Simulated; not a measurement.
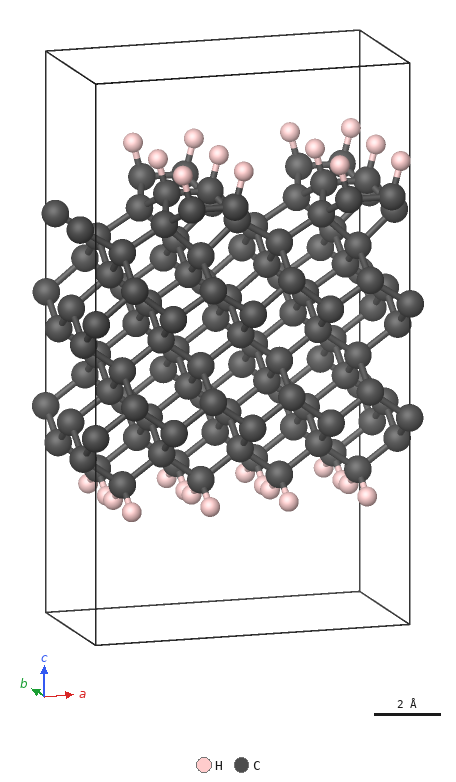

**Figure 1.** The structure as given in the input (ball-and-stick view of the 2 × 2 repeat of the cell, with the vacuum cut short, seen slightly off an axis). An atom can appear more than once, as a periodic image.

Geometry relaxation, with input and output: C11H3 (part 1 of 3)

The run: geometry relaxation of C11H3 (slab, 28 atoms in the cell). Method and program: DFT LDA, scalar-relativistic, plane waves, PAW, no spin polarisation.

The structure derives from an entry of the Crystallography Open Database. The input holds or restrains some coordinates.

## Input
```yaml
crystal:
  lattice:
    - [4.9946312217, 0.0, 0.0]
    - [0.0, 2.4973156108, 0.0]
    - [0.0, 0.0, 29.2875800159]
  atoms:
    - { symbol: H, position: [0.25, 0.1272757853, 0.2902254128] }
    - { symbol: H, position: [0.25, 0.8727242147, 0.2902254128] }
    - { symbol: H, position: [0.75, 0.8727242147, 0.2902254128] }
    - { symbol: H, position: [0.75, 0.1272757853, 0.2902254128] }
    - { symbol: C, position: [0.25, 0.5, 0.3127003322] }
    - { symbol: C, position: [0.75, 0.5, 0.3127003322] }
    - { symbol: C, position: [0.5, 0.5, 0.3428473911] }
    - { symbol: C, position: [0.0, 0.5, 0.3428473911] }
    - { symbol: C, position: [0.5, 0.0, 0.3729944501] }
    - { symbol: C, position: [0.0, 0.0, 0.3729944501] }
    - { symbol: C, position: [0.75, 0.0, 0.403141509] }
    - { symbol: C, position: [0.25, 0.0, 0.403141509] }
    - { symbol: C, position: [0.75, 0.5, 0.433288568] }
    - { symbol: C, position: [0.25, 0.5, 0.433288568] }
    - { symbol: C, position: [0.0038003714, 0.5, 0.4634687553] }
    - { symbol: C, position: [0.4961996286, 0.5, 0.4634687553] }
    - { symbol: C, position: [0.0043414822, 0.0, 0.4936055751] }
    - { symbol: C, position: [0.4956585178, 0.0, 0.4936055751] }
    - { symbol: C, position: [0.25, 0.0, 0.5265193933] }
    - { symbol: C, position: [0.75, 0.0, 0.5212634371] }
    - { symbol: C, position: [0.25, 0.5, 0.5584628081] }
    - { symbol: C, position: [0.75, 0.5, 0.54957309] }
    - { symbol: C, position: [0.5179088019, 0.5, 0.5855159536] }
    - { symbol: C, position: [-0.0179088019, 0.5, 0.5855159536] }
    - { symbol: C, position: [0.6128261608, 0.0, 0.6085226875] }
    - { symbol: C, position: [0.8871738392, 0.0, 0.6085226875] }
    - { symbol: H, position: [0.9438869057, 0.0, 0.6455209015] }
    - { symbol: H, position: [0.5561130943, 0.0, 0.6455209015] }
basis:
  ecutwfc: 420
kpoints:
  mp_grid: { grid: [6, 11, 1] }
hamiltonian:
  xc: lda
scf:
  occupations: { method: gaussian, width: 0.05 }
output:
  forces: true
  eigenvalues: true
relax:
  adjacent_minimum: "off"
  f_tol: 0.03
  max_steps: 70
  constraints: [{ sites: [0, 1, 2, 3, 4, 5, 6, 7, 8, 9, 10, 11, 12, 13] }]
efield:
  axis: 3
  dipole_correction: true
```

Run on 2 threads of Arm Neoverse V1, 24 GiB of memory available, shared host.

Command:
```bash
dft run input.yaml --threads 2 --pin off --max-ram 5120MiB --backend cpu --events-out ev --progress --plain --runs-dir out
```

## Log
```
Engine: dft, aarch64-unknown-linux-gnu
Pseudopotentials: kind: paw
Pseudopotential: H, paw, valence charge 1, recommended cutoff 420 eV (normal), H.paw
Pseudopotential: C, paw, valence charge 4, recommended cutoff 420 eV (normal), C.paw
Functional definition: SPW92
  exchange = slater_x
  correlation = pw_c
Crystal: 28 atoms, lattice volume = 365.309 Å³
Basis set: ecut = 420 eV, 7153 PW (Γ)
Bands: 75, of which v1, the nominal top of the filled ones, is band 47 counted from 1 (46 counted from 0)
Symmetry: 4 space group operations
Space group: Pmm2 (ITA 25), of the structure as read, at distance tolerance 7.1e-5 Å
k-points: 24 of 66
Non-local potential: H, projectors of the file, l = 0: 2, l = 1: 1
Non-local potential: C, projectors of the file, l = 0: 2, l = 1: 2, l = 2: 1
PAW form: soft (Blöchl's): semilocal exchange-correlation on the pseudo side does not see the compensation charge
PAW frozen core: C, regenerated for the run's functional, and the local potential with it (the file was generated under x = pbe(κ = 0.804, μ = 0.2195149727645171), c = pbe(β = 0.06672455060314922))
PAW one-centre angular grid: H, 110 points (default); XC on 64 Gauss nodes
PAW one-centre angular grid: C, 110 points (default); XC on 64 Gauss nodes
Initial density: superposition of atomic densities (neutral atoms: chi_scale 0, normalization atom), corrected by the library's trained network
Initial wavefunctions: pseudopotential atomic-orbital guess
Functional: x = slater, c = lda
SCF iter   1: F=—  HF=-5429.845883 eV  |F-HF|=—  |Δ(HF+E_count)|=         —  Δρ=8.17e-3  dr2=5.24e-1  ethr=1.77e-3  p=-0.151 e·Å  D=-7.50e-2 V/Å  ΔV_dip=2.20 eV  dr2_dipole=5.25e-2  V_vac-E_F(+/−)=3.14/0.94 eV  ⟨swp⟩=12.2  Hψ=12437  notcnv=0  defer=314
efield: sawtooth ramp at fractional position 0.9179 (placed from the atoms, in the widest stretch of the axis that holds none; the zero of the levels goes with the place), width 0.1000; the density the first Hamiltonian is built on has a dipole p = -0.151 e·Å; the dipole correction subtracts the counter field D = -7.50e-2 V/Å, which shifts the + side's vacuum level by +2.20 eV against the − side's; the planar-averaged density in the ramp window peaks in size at 1.6e-5 e/Å³
preconditioner: auto → Resta (q_TF=auto, 2.176 Å⁻¹)  ε∞=2.4  [insulator: Δε(μ)=0.910 eV  Ē_g=15.914 eV  σ=0.050 eV  W_gap=1.00  n_scr=54 (ndim 8)  ℏωp=18.8 eV  f_vac=0.573  D(μ)=0.00/eV (n_scr^D=0)  ε∞_Penn≈2.4  vacuum switching on, ρ_ref=1.8e-2 e/Å³]
SCF iter   2: F=—  HF=-5429.728863 eV  |F-HF|=—  |Δ(HF+E_count)|=   1.17e-1  Δρ=3.89e-3  dr2=3.54e-2  ethr=5.57e-4  p=-0.045 e·Å  D=-2.22e-2 V/Å  ΔV_dip=0.65 eV  dr2_dipole=1.08e-3  V_vac-E_F(+/−)=2.12/1.47 eV  ⟨swp⟩=3.1  Hψ=2928  notcnv=0  defer=533
SCF iter   3: F=—  HF=-5429.725967 eV  |F-HF|=—  |Δ(HF+E_count)|=   2.90e-3  Δρ=1.87e-3  dr2=6.00e-3  ethr=3.76e-5  p=-0.055 e·Å  D=-2.71e-2 V/Å  ΔV_dip=0.79 eV  dr2_dipole=2.64e-4  V_vac-E_F(+/−)=2.14/1.35 eV  ⟨swp⟩=2.9  Hψ=2696  notcnv=0  defer=536
SCF iter   4: F=—  HF=-5429.727294 eV  |F-HF|=—  |Δ(HF+E_count)|=   1.33e-3  Δρ=7.00e-4  dr2=2.27e-3  ethr=6.38e-6  p=-0.040 e·Å  D=-1.99e-2 V/Å  ΔV_dip=0.58 eV  dr2_dipole=9.23e-5  V_vac-E_F(+/−)=2.01/1.43 eV  ⟨swp⟩=3.1  Hψ=2885  notcnv=0  defer=537
SCF iter   5: F=—  HF=-5429.727092 eV  |F-HF|=—  |Δ(HF+E_count)|=   2.03e-4  Δρ=1.46e-4  dr2=6.63e-5  ethr=2.41e-6  p=-0.041 e·Å  D=-2.02e-2 V/Å  ΔV_dip=0.59 eV  dr2_dipole=1.97e-6  V_vac-E_F(+/−)=2.03/1.44 eV  ⟨swp⟩=2.3  Hψ=2354  notcnv=0  defer=540
SCF iter   6: F=-5429.727107 eV  HF=-5429.727110 eV  |F-HF|=2.98e-6  |Δ(HF+E_count)|=   1.86e-5  Δρ=2.95e-5  dr2=6.26e-6  ethr=2.39e-8  p=-0.039 e·Å  D=-1.93e-2 V/Å  ΔV_dip=0.56 eV  dr2_dipole=3.05e-7  V_vac-E_F(+/−)=2.01/1.45 eV  ⟨swp⟩=24.7  Hψ=16246  notcnv=0
SCF 1 converged in 6 iterations: F = -5429.727107 eV  dr2 = 6.26e-6
  greatest PAW one-centre occupation: 0.671 electrons in one spin orbital (limit 2), on the C atom at site 25 (counted from 0), in its partial waves of l = 0
relax step   1: F+E_penalty+E_count = -5429.72710715 eV  Δ(F+E_penalty+E_count) = +0.000e0 eV  max|allowed force component| = 7.280e0 eV/Å  Δτ_max = 0.0000 Å  (6 SCF iters, dr2 threshold 2.25e-5 eV, accepted)
Initial density: handed on by an earlier stage of this run
Initial wavefunctions: those handed on with the density
iter 1 solved again at ethr=4.47e-4 eV; its pass at ethr=3.10e-3 eV (dr2=4.21e-1 eV) is discarded
SCF iter   1: F=—  HF=-5430.866969 eV  |F-HF|=—  |Δ(HF+E_count)|=         —  Δρ=1.21e-2  dr2=3.85e-1  ethr=4.47e-4  p=-0.039 e·Å  D=-1.93e-2 V/Å  ΔV_dip=0.56 eV  dr2_dipole=2.15e-6  V_vac-E_F(+/−)=2.01/1.45 eV  ⟨swp⟩=1.8  Hψ=6801  notcnv=0  defer=534
efield: sawtooth ramp at fractional position 0.9179 (handed on by an earlier solve), width 0.1000; the density the first Hamiltonian is built on has a dipole p = -0.039 e·Å; the dipole correction subtracts the counter field D = -1.93e-2 V/Å, which shifts the + side's vacuum level by +0.56 eV against the − side's; the planar-averaged density in the ramp window peaks in size at 5.9e-6 e/Å³
preconditioner: auto → Resta (q_TF=auto, 2.176 Å⁻¹)  ε∞=2.4  [insulator: Δε(μ)=1.323 eV  Ē_g=15.951 eV  σ=0.050 eV  W_gap=1.00  n_scr=54 (ndim 8)  ℏωp=18.8 eV  f_vac=0.574  D(μ)=0.00/eV (n_scr^D=0)  ε∞_Penn≈2.4  vacuum switching on, ρ_ref=1.8e-2 e/Å³]
SCF iter   2: F=—  HF=-5430.761741 eV  |F-HF|=—  |Δ(HF+E_count)|=   1.05e-1  Δρ=4.88e-3  dr2=3.76e-2  ethr=4.09e-4  p=-0.040 e·Å  D=-1.96e-2 V/Å  ΔV_dip=0.57 eV  dr2_dipole=3.51e-5  V_vac-E_F(+/−)=2.02/1.45 eV  ⟨swp⟩=2.9  Hψ=2320  notcnv=0  defer=535
SCF iter   3: F=—  HF=-5430.754081 eV  |F-HF|=—  |Δ(HF+E_count)|=   7.66e-3  Δρ=1.59e-3  dr2=4.55e-3  ethr=4.00e-5  p=-0.041 e·Å  D=-2.03e-2 V/Å  ΔV_dip=0.59 eV  dr2_dipole=2.90e-4  V_vac-E_F(+/−)=2.04/1.45 eV  ⟨swp⟩=2.0  Hψ=2844  notcnv=0  defer=536
SCF iter   4: F=—  HF=-5430.753563 eV  |F-HF|=—  |Δ(HF+E_count)|=   5.18e-4  Δρ=3.44e-4  dr2=4.72e-4  ethr=4.85e-6  p=-0.029 e·Å  D=-1.43e-2 V/Å  ΔV_dip=0.42 eV  dr2_dipole=6.54e-5  V_vac-E_F(+/−)=1.87/1.45 eV  ⟨swp⟩=2.0  Hψ=2450  notcnv=0  defer=537
SCF iter   5: F=-5430.753488 eV  HF=-5430.753514 eV  |F-HF|=2.58e-5  |Δ(HF+E_count)|=   4.86e-5  Δρ=8.92e-5  dr2=4.33e-5  ethr=1.06e-7  p=-0.032 e·Å  D=-1.58e-2 V/Å  ΔV_dip=0.46 eV  dr2_dipole=9.16e-6  V_vac-E_F(+/−)=1.91/1.45 eV  ⟨swp⟩=17.8  Hψ=14204  notcnv=0
SCF 2 converged in 5 iterations: F = -5430.753488 eV  dr2 = 4.33e-5
  greatest PAW one-centre occupation: 0.662 electrons in one spin orbital (limit 2), on the C atom at site 4 (counted from 0), in its partial waves of l = 0
relax step   2: F+E_penalty+E_count = -5430.75348821 eV  Δ(F+E_penalty+E_count) = -1.026e0 eV  max|allowed force component| = 2.959e0 eV/Å  Δτ_max = 0.1787 Å  (5 SCF iters, dr2 threshold 1.00e-4 eV, accepted)
SCF iter   1: F=—  HF=-5430.902262 eV  |F-HF|=—  |Δ(HF+E_count)|=         —  Δρ=5.41e-3  dr2=6.40e-2  ethr=3.94e-4  p=-0.032 e·Å  D=-1.58e-2 V/Å  ΔV_dip=0.46 eV  dr2_dipole=1.42e-4  V_vac-E_F(+/−)=1.91/1.45 eV  ⟨swp⟩=4.4  Hψ=3998  notcnv=0  defer=544
efield: sawtooth ramp at fractional position 0.9179 (handed on by an earlier solve), width 0.1000; the density the first Hamiltonian is built on has a dipole p = -0.032 e·Å; the dipole correction subtracts the counter field D = -1.58e-2 V/Å, which shifts the + side's vacuum level by +0.46 eV against the − side's; the planar-averaged density in the ramp window peaks in size at 5.7e-6 e/Å³
preconditioner: auto → Resta (q_TF=auto, 2.176 Å⁻¹)  ε∞=2.4  [insulator: Δε(μ)=1.321 eV  Ē_g=16.004 eV  σ=0.050 eV  W_gap=1.00  n_scr=54 (ndim 8)  ℏωp=18.8 eV  f_vac=0.577  D(μ)=0.00/eV (n_scr^D=0)  ε∞_Penn≈2.4  vacuum switching on, ρ_ref=1.9e-2 e/Å³]
SCF iter   2: F=—  HF=-5430.879480 eV  |F-HF|=—  |Δ(HF+E_count)|=   2.28e-2  Δρ=2.44e-3  dr2=1.07e-2  ethr=6.81e-5  p=-0.026 e·Å  D=-1.26e-2 V/Å  ΔV_dip=0.37 eV  dr2_dipole=3.60e-5  V_vac-E_F(+/−)=1.82/1.45 eV  ⟨swp⟩=2.1  Hψ=2925  notcnv=0  defer=545
SCF iter   3: F=—  HF=-5430.875896 eV  |F-HF|=—  |Δ(HF+E_count)|=   3.58e-3  Δρ=3.98e-4  dr2=4.55e-4  ethr=1.14e-5  p=-0.020 e·Å  D=-1.01e-2 V/Å  ΔV_dip=0.29 eV  dr2_dipole=3.12e-6  V_vac-E_F(+/−)=1.74/1.45 eV  ⟨swp⟩=2.1  Hψ=2248  notcnv=0  defer=545
SCF iter   4: F=—  HF=-5430.875785 eV  |F-HF|=—  |Δ(HF+E_count)|=   1.11e-4  Δρ=1.05e-4  dr2=2.59e-5  ethr=4.84e-7  p=-0.021 e·Å  D=-1.05e-2 V/Å  ΔV_dip=0.31 eV  dr2_dipole=2.12e-7  V_vac-E_F(+/−)=1.75/1.45 eV  ⟨swp⟩=2.3  Hψ=2450  notcnv=0  defer=545
SCF iter   5: F=-5430.875781 eV  HF=-5430.875783 eV  |F-HF|=1.95e-6  |Δ(HF+E_count)|=   1.94e-6  Δρ=2.78e-5  dr2=2.88e-6  ethr=2.75e-8  p=-0.021 e·Å  D=-1.04e-2 V/Å  ΔV_dip=0.30 eV  dr2_dipole=2.98e-7  V_vac-E_F(+/−)=1.75/1.45 eV  ⟨swp⟩=17.7  Hψ=12158  notcnv=0
SCF 3 converged in 5 iterations: F = -5430.875781 eV  dr2 = 2.88e-6
relax step   3: F+E_penalty+E_count = -5430.87578108 eV  Δ(F+E_penalty+E_count) = -1.223e-1 eV  max|allowed force component| = 1.030e0 eV/Å  Δτ_max = 0.0483 Å  (5 SCF iters, dr2 threshold 1.00e-4 eV, accepted)
SCF iter   1: F=—  HF=-5430.988707 eV  |F-HF|=—  |Δ(HF+E_count)|=         —  Δρ=5.58e-3  dr2=7.14e-2  ethr=1.55e-3  p=-0.021 e·Å  D=-1.04e-2 V/Å  ΔV_dip=0.30 eV  dr2_dipole=1.77e-4  V_vac-E_F(+/−)=1.75/1.45 eV  ⟨swp⟩=3.9  Hψ=4193  notcnv=0  defer=249
efield: sawtooth ramp at fractional position 0.9179 (handed on by an earlier solve), width 0.1000; the density the first Hamiltonian is built on has a dipole p = -0.021 e·Å; the dipole correction subtracts the counter field D = -1.04e-2 V/Å, which shifts the + side's vacuum level by +0.30 eV against the − side's; the planar-averaged density in the ramp window peaks in size at 5.8e-6 e/Å³
preconditioner: auto → Resta (q_TF=auto, 2.176 Å⁻¹)  ε∞=2.4  [insulator: Δε(μ)=1.319 eV  Ē_g=15.926 eV  σ=0.050 eV  W_gap=1.00  n_scr=54 (ndim 8)  ℏωp=18.8 eV  f_vac=0.576  D(μ)=0.00/eV (n_scr^D=0)  ε∞_Penn≈2.4  vacuum switching on, ρ_ref=1.8e-2 e/Å³]
SCF iter   2: F=—  HF=-5430.970840 eV  |F-HF|=—  |Δ(HF+E_count)|=   1.79e-2  Δρ=2.14e-3  dr2=6.31e-3  ethr=7.60e-5  p=-0.028 e·Å  D=-1.38e-2 V/Å  ΔV_dip=0.41 eV  dr2_dipole=2.79e-7  V_vac-E_F(+/−)=1.85/1.45 eV  ⟨swp⟩=2.1  Hψ=3088  notcnv=0  defer=522
SCF iter   3: F=—  HF=-5430.970073 eV  |F-HF|=—  |Δ(HF+E_count)|=   7.67e-4  Δρ=7.56e-4  dr2=8.54e-4  ethr=6.71e-6  p=-0.027 e·Å  D=-1.33e-2 V/Å  ΔV_dip=0.39 eV  dr2_dipole=1.28e-6  V_vac-E_F(+/−)=1.84/1.45 eV  ⟨swp⟩=2.1  Hψ=2200  notcnv=0  defer=522
SCF iter   4: F=—  HF=-5430.970036 eV  |F-HF|=—  |Δ(HF+E_count)|=   3.74e-5  Δρ=1.16e-4  dr2=5.03e-5  ethr=1.06e-7  p=-0.025 e·Å  D=-1.25e-2 V/Å  ΔV_dip=0.37 eV  dr2_dipole=7.24e-8  V_vac-E_F(+/−)=1.81/1.45 eV  ⟨swp⟩=16.3  Hψ=12895  notcnv=0
SCF iter   5: F=-5430.970032 eV  HF=-5430.970033 eV  |F-HF|=1.52e-6  |Δ(HF+E_count)|=   2.50e-6  Δρ=2.34e-5  dr2=4.64e-6  ethr=5.35e-8  p=-0.025 e·Å  D=-1.23e-2 V/Å  ΔV_dip=0.36 eV  dr2_dipole=1.83e-9  V_vac-E_F(+/−)=1.81/1.45 eV  ⟨swp⟩=8.5  Hψ=7769  notcnv=0
SCF 4 converged in 5 iterations: F = -5430.970032 eV  dr2 = 4.64e-6
relax step   4: F+E_penalty+E_count = -5430.97003193 eV  Δ(F+E_penalty+E_count) = -9.425e-2 eV  max|allowed force component| = 1.100e-1 eV/Å  Δτ_max = 0.0913 Å  (5 SCF iters, dr2 threshold 1.00e-4 eV, accepted)
```

Run time: the LDA relaxation behind this (28 atoms in its input) took 4.6 min of wall time on 2 threads of Arm Neoverse V1. The machine was shared with other jobs. The program was a development build.
